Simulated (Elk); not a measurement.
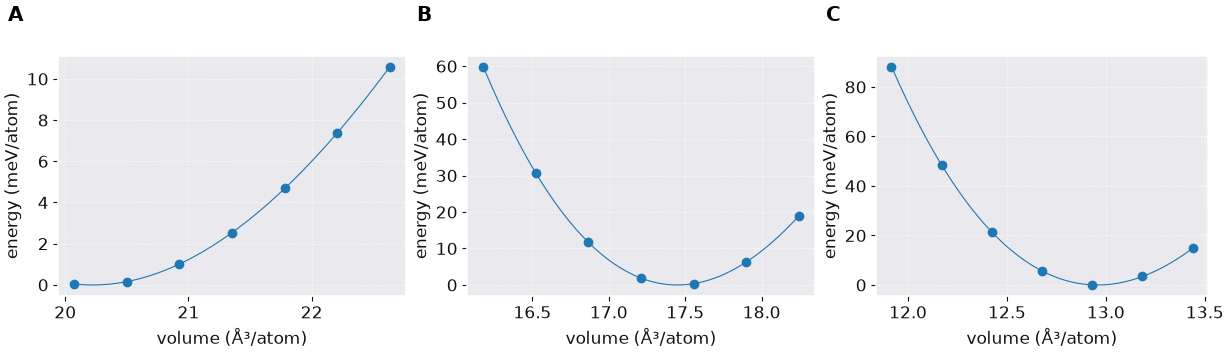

Each panel shows the energy against volume for one of these solids: Li, Fm-3m (No. 225); SiOs, Pm-3m (No. 221); ZrRu, Pm-3m (No. 221).

How it was computed, with Elk 11.2.3 (patched build): all-electron LAPW DFT, no spin polarisation; energies at scaled volumes of the given cell, shape and fractions fixed, counted from the fit's minimum, third-order Birch-Murnaghan fit. Level: PBE.

> Which panel belongs to which solid?

A is Li (energy from 0.05 meV/atom to 10.60 meV/atom, V0 20.22 Å³/atom, B0 13.9 GPa); B is ZrRu (energy from 0.36 meV/atom to 59.87 meV/atom, V0 17.45 Å³/atom, B0 182 GPa); C is SiOs (energy from 0.05 meV/atom to 88.26 meV/atom, V0 12.96 Å³/atom, B0 286 GPa).

Run times: 3 timed runs behind this (PBE single point) took 72 s to 2.6 min of wall time each, on 4 threads of AMD EPYC 9R45 (Zen 5) or Arm Neoverse V1. The hosts were shared with other jobs, which can slow a run.
